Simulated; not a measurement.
Consider TiAl3.

Input file:

```
crystal:
  lattice:
    - [-1.9111067713, 1.9111067713, 4.2806687947]
    - [1.9111067713, -1.9111067713, 4.2806687947]
    - [1.9111067713, 1.9111067713, -4.2806687947]
  atoms:
    - { symbol: Ti, position: [0.0, 0.0, 0.0] }
    - { symbol: Al, position: [0.5, 0.5, 0.0] }
    - { symbol: Al, position: [0.75, 0.25, 0.5] }
    - { symbol: Al, position: [0.25, 0.75, 0.5] }
basis:
  ecutwfc: 420
kpoints:
  mp_grid: { grid: [16, 16, 16] }
hamiltonian:
  xc: lda
scf:
  occupations: { method: gaussian, width: 0.1 }
output:
  forces: true
  stress: true
  eigenvalues: true
  write_density: true
  write_potential: true
  elf: true
  volumetric_format: npy
relax:
  adjacent_minimum: "off"
  f_tol: 0.005
  max_steps: 80
  cell: { stress_tol: 0.05 }
```

Run with:

```sh
dft run input.yaml --threads 1 --pin off --max-ram 3072MiB --backend cpu --events-out ev --progress --plain --runs-dir out
```

Below, planes, directions and counts refer to the conventional cell (a = 3.78 Å, b = 3.78 Å, c = 8.48 Å, α = 90.00°, β = 90.00°, γ = 90.00°).

The fields are those of the relaxed geometry.

Space group I4/mmm; a structure from a database of computed crystals, not necessarily the ambient phase; computed without spin polarisation.

Level of theory: DFT LDA, scalar-relativistic, plane waves, PAW.

Question: What will maps of the valence pseudo-density and electron localisation function show?

Answer: Ti–Al (2.84 Å): ρ at the midpoint is about 0.21 e/Å³; the ELF is about 0.40 at the midpoint.
Al–Al (2.84 Å): ρ is about 0.21 e/Å³ halfway; the ELF peaks at about 0.60 between the atoms.

Question: Does the calculation make it a metal, or give it a gap?

Answer: It has no gap at the Fermi level in this calculation.

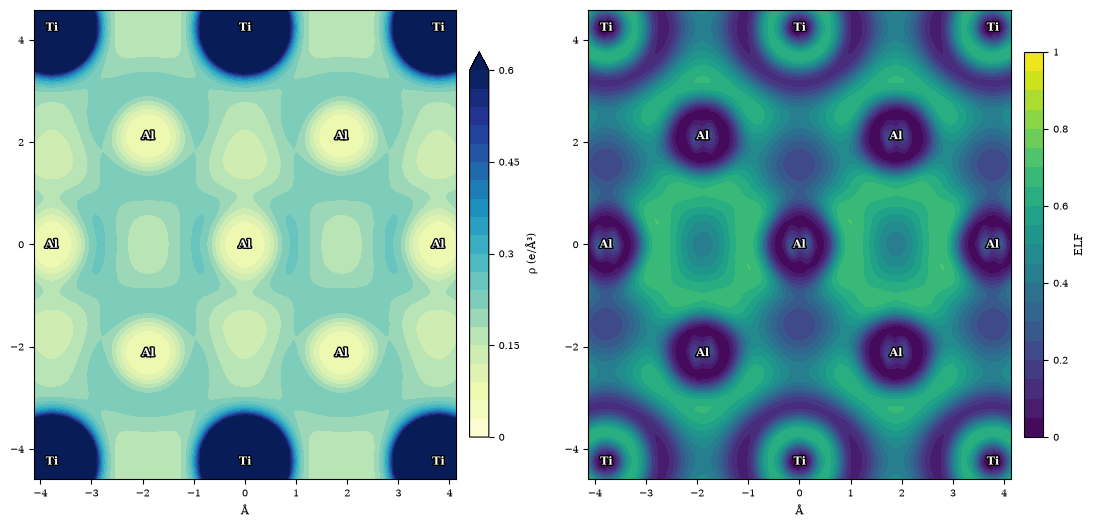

Computed valence pseudo-density and electron localisation function on the (100) plane of the conventional cell, in this order. 

Core electrons are frozen (PAW), and the valence fields are smoothed inside the atomic spheres.

The LDA cell relaxation behind this (4 atoms in its input) took 4.1 min on one thread of Intel Xeon at 2.5 GHz (Skylake/Cascade Lake), with a peak memory of 0.6 GiB. The host was shared with other jobs. The program was a development build.
